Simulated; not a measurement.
**Run report: V2O3, geometry relaxation (part 1 of 3)**

System: V2O3 (10 atoms in the cell).
Method: DFT, PBE, plane-wave PAW, default files, scalar-relativistic, spin-polarised.

Its volume is 1.04 times that of the source entry. It belongs to a series of runs on one base structure; here: volume scaled by 1.04, ions relaxed. Figures and captions count atoms from 1; the log counts them from 0 in places.

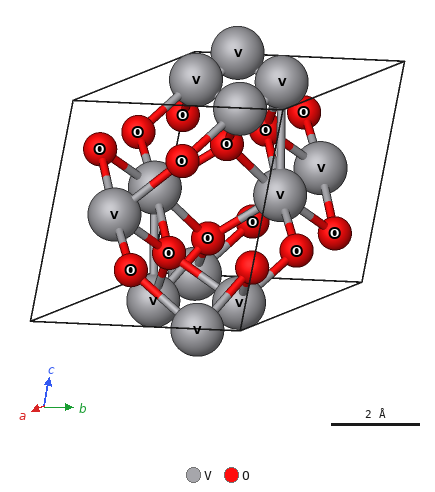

*The starting structure (ball-and-stick view of the cell 2 times as large as that of the calculation, set on its symmetry axes, seen slightly off an axis).*

Near neighbours in the crystal (not all of them lie inside the picture): V has 6 O at 1.99 to 2.11 Å and 1 V at 2.60 Å; O has 4 V at 1.99 to 2.11 Å.

Summary:

| quantity | value |
| --- | --- |
| outcome | converged |
| space group (tolerance 0.01 Å) | C2/c (15) |
| electrons treated | 88 |
| free energy | −15061.7082 eV |
| Fermi energy | 12.280 eV |
| net moment of the cell | 4.84 μB |
| integrated absolute moment | 5.11 μB |
| pressure | −12.07 GPa |
| final volume | 104.14 Å³ |
| field gradient V_zz (10²¹ V/m²) | V −1.48, V −1.48, V −1.48, V −1.48, O −3.82, O −3.82, O −3.82, O −3.82 (the first 8 of 10 sites) |
| largest force (length of the vector) at the end | 0.006 eV/Å |
| final cell | a = 5.044 Å, b = 5.044 Å, c = 5.616 Å, α = 118.08°, β = 118.08°, γ = 60.32° |
| hardware | 4 threads of Intel Xeon (Sapphire Rapids), 64 GiB of memory available, shared host |
| wall time | 100 s (CPU time 6.2 min) |
| peak memory | 2.1 GiB |

Remarks:

The electronic state found may not be the lowest one. The program warns: another magnetic order may lie lower; the SCF threshold is looser than advised for the printed stress.

The input:
```yaml
crystal:
  lattice:
    - [4.3614637281, -2.5342662748, 0.0]
    - [4.3614637281, 2.5342662748, 0.0]
    - [-3.0572966147, 0.0, 4.7110519539]
  atoms:
    - { symbol: V, position: [0.1610693378, 0.6581840457, 0.9742937557], spin: 2.0 }
    - { symbol: V, position: [0.3418159543, 0.8389306622, 0.5257062443], spin: 2.0 }
    - { symbol: V, position: [0.8389306622, 0.3418159543, 0.0257062443], spin: 2.0 }
    - { symbol: V, position: [0.6581840457, 0.1610693378, 0.4742937557], spin: 2.0 }
    - { symbol: O, position: [0.9256187, 0.7518173698, 0.2471659232] }
    - { symbol: O, position: [0.2481826302, 0.0743813, 0.2528340768] }
    - { symbol: O, position: [0.0743813, 0.2481826302, 0.7528340768] }
    - { symbol: O, position: [0.7518173698, 0.9256187, 0.7471659232] }
    - { symbol: O, position: [0.4278903575, 0.5721096425, 0.75] }
    - { symbol: O, position: [0.5721096425, 0.4278903575, 0.25] }
magnetization:
  spin_polarized: true
kpoints:
  mp_grid: { grid: [9, 9, 8] }
scf:
  occupations: { method: fermi_dirac, width: 0.05 }
hamiltonian:
  xc: pbe
  pseudopotentials: { kind: paw }
output:
  forces: true
  stress: true
  populations: true
  efg:
    quadrupole_moments_barn: { V: -0.052, O: -0.02558 }
    contact_densities: true
  write_density: true
  write_potential: true
  elf: true
  volumetric_format: npy
relax:
  f_tol: 0.02
  max_steps: 60
```

Launched with:
```bash
dft run input.yaml --threads 4 --pin off --max-ram 8192MiB --backend cpu --events-out ev --progress --plain --runs-dir out
```

The program's output:
```
Warning: output.stress: scf.convergence.dr2_threshold = 1e-7 eV (the SCF's general default) is looser than the 1e-9 eV advised for a printed stress (1e-10 eV for each atom of the cell: 10). What an SCF threshold leaves in a stress goes as its square root, and in the free energy as the threshold itself, and one threshold admits the most on a small cell: of the crystals measured, under no hybrid functional and no lock of the moments, on runs that ended without the residual-converged pass, on stresses that held no estimate of that error, the worst erred by over 100 MPa in a component at 1e-7 eV an atom and by under 5 at 1e-10. Every solve of this run answers to scf.convergence.dr2_threshold, and the tensor of one is reported: a single SCF on the reported geometry and on this run's grids (its basis.xc_grid and basis.ecutrho_ratio typed), with scf.convergence.dr2_threshold at 1e-9 eV or tighter, prints it and tightens no other solve. Else set scf.convergence.dr2_threshold to 1e-9 eV or tighter. The threshold is an SCF's pass mark: one that does not reach it within its budget of iterations ends unconverged, or closes short of it on a stop that the run arms, and scf.convergence.dr2_threshold's page says what that costs each kind of run
Engine: dft, x86_64-unknown-linux-gnu
Pseudopotentials: kind: paw
Pseudopotential: V, paw, valence charge 13, recommended cutoff 420 eV (normal), V.paw
Pseudopotential: O, paw, valence charge 6, recommended cutoff 420 eV (normal), O.paw
Functional definition: PBE
  parameter kappa = 0.804
  parameter beta = 0.06672455060314922
  exchange = pbe_x(kappa = kappa, mu = beta*pi^2/3)
  correlation = pbe_c(beta = beta)
Crystal: 10 atoms, lattice volume = 104.144 Å³
Basis set: ecut = 420 eV, 2045 PW (Γ), exchange–correlation on 72×72×80 points (8 copies of the dense FFT grid, shifted against one another)
Bands: 58, of which v1, the nominal top of the filled ones, is band 44 counted from 1 (43 counted from 0)
Symmetry: 4 space group operations
Space group: C2/c (ITA 15), of the structure as read, at distance tolerance 4.7e-5 Å
Magnetic group: BNS 15.85 (UNI 92), of the structure as read, at distance tolerance 4.7e-5 Å
k-points: 185 of 648
Non-local potential: V, projectors of the file, l = 0: 3, l = 1: 2, l = 2: 3, l = 3: 1
Non-local potential: O, projectors of the file, l = 0: 2, l = 1: 2, l = 2: 1
PAW form: soft (Blöchl's): semilocal exchange-correlation on the pseudo side does not see the compensation charge
PAW one-centre angular grid: V, 590 points (default); XC on 64 Gauss nodes
PAW one-centre angular grid: O, 110 points (default); XC on 64 Gauss nodes
Initial density: superposition of atomic densities (chi_scale 0.1, normalization cell, long waves kept (reshape's long-wave potential 0.00 eV rms))
Starting moments: Σ|m| = 8 μB on 4 of 10 sites
Initial wavefunctions: pseudopotential atomic-orbital guess
Functional: x = pbe(κ = 0.804, μ = 0.2195149727645171), c = pbe(β = 0.06672455060314922)
SCF iter   1: F=—  HF=-15060.382707 eV  |F-HF|=—  |Δ(HF+E_count)|=         —  Δρ=4.39e-2 (↑4.39e-2 ↓3.35e-2)  dr2=4.45e0  dr2_m=3.48e-1  M=7.021 μB ∫|m|=7.536 μB  β_m=0.30  ethr=3.10e-3  ⟨swp⟩=6.4  Hψ=71728  notcnv=0  defer=3
Mixer restart at iter 1: flushing history
preconditioner: auto → Kerker (q_TF=auto, 2.653 Å⁻¹)  [metal: Δε(μ)=0.001 eV  Ē_g=9.459 eV  σ=0.050 eV  W_gap=0.00  n_scr=30 (ndim 8)  ℏωp=27.2 eV  f_vac=0.000  D(μ)=11.76/eV (n_scr^D=164)]
spin=Collinear: Kerker preconditioning applied to the charge; magnetization (m = ρ↑ − ρ↓) channel mixes plain (no charge-response kernel on spin).
SCF iter   2: F=—  HF=-15061.257073 eV  |F-HF|=—  |Δ(HF+E_count)|=   8.74e-1  Δρ=2.90e-2 (↑2.90e-2 ↓2.46e-2)  dr2=2.34e0  dr2_m=1.90e-1  M=6.964 μB ∫|m|=7.428 μB  β_m=0.61  ethr=3.10e-3  ⟨swp⟩=2.0  Hψ=27992  notcnv=0  defer=1301
SCF iter   3: F=—  HF=-15061.639259 eV  |F-HF|=—  |Δ(HF+E_count)|=   3.82e-1  Δρ=9.36e-3 (↑7.30e-3 ↓9.36e-3)  dr2=4.02e-1  dr2_m=1.63e-2  M=6.765 μB ∫|m|=7.132 μB  β_m=0.73  ethr=2.66e-3  ⟨swp⟩=2.0  Hψ=32794  notcnv=0  defer=1301
SCF iter   4: F=—  HF=-15061.570785 eV  |F-HF|=—  |Δ(HF+E_count)|=   6.85e-2  Δρ=7.74e-3 (↑7.74e-3 ↓3.87e-3)  dr2=9.66e-2  dr2_m=1.28e-2  M=6.532 μB ∫|m|=6.839 μB  β_m=0.87  ethr=4.57e-4  ⟨swp⟩=2.6  Hψ=39863  notcnv=0  defer=1432
SCF iter   5: F=—  HF=-15061.802616 eV  |F-HF|=—  |Δ(HF+E_count)|=         —  Δρ=2.23e-2 (↑2.23e-2 ↓1.98e-2)  dr2=4.09e-2  dr2_m=4.05e-1  M=4.992 μB ∫|m|=5.329 μB  β_m=1.00  ethr=1.10e-4  ⟨swp⟩=2.0  Hψ=35817  notcnv=0  defer=1418
Mixer restart at iter 5: flushing history
SCF iter   6: F=—  HF=-15061.699396 eV  |F-HF|=—  |Δ(HF+E_count)|=   1.03e-1  Δρ=3.17e-3 (↑1.72e-3 ↓3.17e-3)  dr2=7.03e-3  dr2_m=4.08e-3  M=4.877 μB ∫|m|=5.165 μB  β_m=0.87  ethr=5.68e-5  ⟨swp⟩=2.1  Hψ=42570  notcnv=0  defer=1289
SCF iter   7: F=—  HF=-15061.701160 eV  |F-HF|=—  |Δ(HF+E_count)|=   1.76e-3  Δρ=2.07e-3 (↑2.07e-3 ↓1.48e-3)  dr2=3.08e-3  dr2_m=2.29e-3  M=4.806 μB ∫|m|=5.079 μB  β_m=0.93  ethr=7.98e-6  ⟨swp⟩=2.0  Hψ=42203  notcnv=0  defer=1256
SCF iter   8: F=—  HF=-15061.701354 eV  |F-HF|=—  |Δ(HF+E_count)|=   1.93e-4  Δρ=1.03e-3 (↑7.69e-4 ↓1.03e-3)  dr2=2.48e-3  dr2_m=1.58e-4  M=4.789 μB ∫|m|=5.058 μB  β_m=0.92  ethr=3.50e-6  ⟨swp⟩=2.0  Hψ=40526  notcnv=0  defer=1256
SCF iter   9: F=—  HF=-15061.701262 eV  |F-HF|=—  |Δ(HF+E_count)|=   9.20e-5  Δρ=3.60e-4 (↑3.60e-4 ↓3.06e-4)  dr2=3.20e-4  dr2_m=1.85e-5  M=4.767 μB ∫|m|=5.031 μB  β_m=0.78  ethr=2.82e-6  ⟨swp⟩=2.0  Hψ=31837  notcnv=0  defer=1256
SCF iter  10: F=—  HF=-15061.701201 eV  |F-HF|=—  |Δ(HF+E_count)|=   6.05e-5  Δρ=8.92e-5 (↑8.92e-5 ↓8.24e-5)  dr2=4.56e-5  dr2_m=8.45e-7  M=4.767 μB ∫|m|=5.031 μB  β_m=0.89  ethr=3.64e-7  ⟨swp⟩=2.0  Hψ=30004  notcnv=0  defer=1255
SCF iter  11: F=—  HF=-15061.701223 eV  |F-HF|=—  |Δ(HF+E_count)|=   2.14e-5  Δρ=8.58e-5 (↑8.58e-5 ↓7.59e-5)  dr2=2.58e-5  dr2_m=6.32e-8  M=4.767 μB ∫|m|=5.032 μB  β_m=0.76  ethr=5.18e-8  ⟨swp⟩=2.0  Hψ=31825  notcnv=0  defer=1255
SCF iter  12: F=-15061.701225 eV  HF=-15061.701225 eV  |F-HF|=7.60e-7  |Δ(HF+E_count)|=   2.01e-6  Δρ=3.02e-5 (↑3.02e-5 ↓1.80e-5)  dr2=1.60e-6  dr2_m=1.57e-7  M=4.766 μB ∫|m|=5.031 μB  ethr=1.14e-8  ⟨swp⟩=7.1  Hψ=134928  notcnv=0
SCF 1 converged in 12 iterations: F = -15061.701225 eV  dr2 = 1.60e-6
  greatest PAW one-centre occupation: 1.000 electrons in one spin orbital (limit 2), on the V atom at site 3 (counted from 0), in its partial waves of l = 0
relax step   1: F+E_penalty+E_count = -15061.70122541 eV  Δ(F+E_penalty+E_count) = +0.000e0 eV  max|allowed force component| = 1.559e-1 eV/Å  Δτ_max = 0.0000 Å  (12 SCF iters, dr2 threshold 1.00e-5 eV, accepted)
Initial density: handed on by an earlier stage of this run
Starting moments: Σ|m| = 8 μB on 4 of 10 sites; this step starts from the density that it was given
Initial wavefunctions: those handed on with the density
iter 1 solved again at ethr=1.58e-6 eV; its pass at ethr=3.10e-3 eV (dr2=1.39e-3 eV) is discarded
SCF iter   1: F=—  HF=-15061.706238 eV  |F-HF|=—  |Δ(HF+E_count)|=         —  Δρ=1.50e-3 (↑1.50e-3 ↓1.38e-3)  dr2=1.45e-3  dr2_m=1.24e-3  M=4.822 μB ∫|m|=5.085 μB  β_m=0.65  ethr=1.58e-6  ⟨swp⟩=2.0  Hψ=58582  notcnv=0  defer=1259
preconditioner: auto → Kerker (q_TF=auto, 2.355 Å⁻¹)  [metal: Δε(μ)=0.006 eV  Ē_g=9.403 eV  σ=0.050 eV  W_gap=0.03  n_scr=20 (ndim 8)  ℏωp=27.2 eV  f_vac=0.026  D(μ)=5.07/eV (n_scr^D=52)]
spin=Collinear: Kerker preconditioning applied to the charge; magnetization (m = ρ↑ − ρ↓) channel mixes plain (no charge-response kernel on spin).
SCF iter   2: F=—  HF=-15061.706784 eV  |F-HF|=—  |Δ(HF+E_count)|=   5.46e-4  Δρ=6.60e-4 (↑6.60e-4 ↓5.96e-4)  dr2=3.04e-4  dr2_m=2.40e-4  M=4.829 μB ∫|m|=5.092 μB  β_m=0.65  ethr=1.58e-6  ⟨swp⟩=2.4  Hψ=32733  notcnv=0  defer=1259
SCF iter   3: F=—  HF=-15061.706880 eV  |F-HF|=—  |Δ(HF+E_count)|=   9.57e-5  Δρ=1.06e-4 (↑8.36e-5 ↓1.06e-4)  dr2=1.50e-5  dr2_m=4.29e-6  M=4.836 μB ∫|m|=5.099 μB  β_m=0.69  ethr=3.45e-7  ⟨swp⟩=2.5  Hψ=36502  notcnv=0  defer=1259
SCF iter   4: F=—  HF=-15061.706879 eV  |F-HF|=—  |Δ(HF+E_count)|=   1.25e-6  Δρ=3.93e-5 (↑3.93e-5 ↓3.60e-5)  dr2=2.00e-6  dr2_m=5.37e-7  M=4.836 μB ∫|m|=5.100 μB  β_m=0.82  ethr=1.70e-8  ⟨swp⟩=2.0  Hψ=30178  notcnv=0  defer=1259
SCF iter   5: F=-15061.706879 eV  HF=-15061.706880 eV  |F-HF|=8.50e-7  |Δ(HF+E_count)|=   1.52e-6  Δρ=2.29e-5 (↑2.29e-5 ↓1.75e-5)  dr2=1.15e-6  dr2_m=4.16e-8  M=4.836 μB ∫|m|=5.100 μB  ethr=1.73e-9  ⟨swp⟩=6.5  Hψ=131244  notcnv=0
SCF 2 converged in 5 iterations: F = -15061.706879 eV  dr2 = 1.15e-6
relax step   2: F+E_penalty+E_count = -15061.70687921 eV  Δ(F+E_penalty+E_count) = -5.654e-3 eV  max|allowed force component| = 6.278e-2 eV/Å  Δτ_max = 0.0092 Å  (5 SCF iters, dr2 threshold 1.52e-6 eV, accepted)
SCF iter   1: F=—  HF=-15061.707793 eV  |F-HF|=—  |Δ(HF+E_count)|=         —  Δρ=4.70e-4 (↑4.70e-4 ↓4.34e-4)  dr2=1.54e-4  dr2_m=1.06e-4  M=4.854 μB ∫|m|=5.117 μB  β_m=0.65  ethr=3.10e-6  ⟨swp⟩=2.0  Hψ=40312  notcnv=0  defer=1267
preconditioner: auto → Kerker (q_TF=auto, 2.355 Å⁻¹)  [metal: Δε(μ)=0.005 eV  Ē_g=9.412 eV  σ=0.050 eV  W_gap=0.02  n_scr=20 (ndim 8)  ℏωp=27.2 eV  f_vac=0.027  D(μ)=5.27/eV (n_scr^D=58)]
spin=Collinear: Kerker preconditioning applied to the charge; magnetization (m = ρ↑ − ρ↓) channel mixes plain (no charge-response kernel on spin).
SCF iter   2: F=—  HF=-15061.707835 eV  |F-HF|=—  |Δ(HF+E_count)|=   4.21e-5  Δρ=2.28e-4 (↑2.28e-4 ↓1.93e-4)  dr2=3.49e-5  dr2_m=2.54e-5  M=4.857 μB ∫|m|=5.120 μB  β_m=0.65  ethr=1.75e-7  ⟨swp⟩=2.6  Hψ=35642  notcnv=0  defer=1263
SCF iter   3: F=—  HF=-15061.707845 eV  |F-HF|=—  |Δ(HF+E_count)|=   1.05e-5  Δρ=4.70e-5 (↑4.00e-5 ↓4.70e-5)  dr2=4.23e-6  dr2_m=7.71e-7  M=4.859 μB ∫|m|=5.122 μB  β_m=0.66  ethr=3.96e-8  ⟨swp⟩=2.7  Hψ=37668  notcnv=0  defer=1262
SCF iter   4: F=—  HF=-15061.707845 eV  |F-HF|=—  |Δ(HF+E_count)|=   5.71e-7  Δρ=2.01e-5 (↑2.01e-5 ↓1.59e-5)  dr2=7.48e-7  dr2_m=1.01e-7  M=4.860 μB ∫|m|=5.123 μB  β_m=0.78  ethr=4.80e-9  ⟨swp⟩=2.0  Hψ=30565  notcnv=0  defer=1262
SCF iter   5: F=—  HF=-15061.707845 eV  |F-HF|=—  |Δ(HF+E_count)|=   1.54e-7  Δρ=1.08e-5 (↑1.08e-5 ↓9.79e-6)  dr2=4.18e-7  dr2_m=1.11e-8  M=4.860 μB ∫|m|=5.123 μB  β_m=0.74  ethr=8.50e-10  ⟨swp⟩=2.0  Hψ=31348  notcnv=0  defer=1262
SCF iter   6: F=-15061.707845 eV  HF=-15061.707845 eV  |F-HF|=1.66e-8  |Δ(HF+E_count)|=   1.73e-8  Δρ=4.43e-6 (↑4.43e-6 ↓3.03e-6)  dr2=5.47e-8  dr2_m=1.72e-9  M=4.860 μB ∫|m|=5.123 μB  ethr=1.14e-10  ⟨swp⟩=6.1  Hψ=119533  notcnv=0
SCF 3 converged in 6 iterations: F = -15061.707845 eV  dr2 = 5.47e-8
relax step   3: F+E_penalty+E_count = -15061.70784478 eV  Δ(F+E_penalty+E_count) = -9.656e-4 eV  max|allowed force component| = 3.492e-2 eV/Å  Δτ_max = 0.0044 Å  (6 SCF iters, accepted)
```
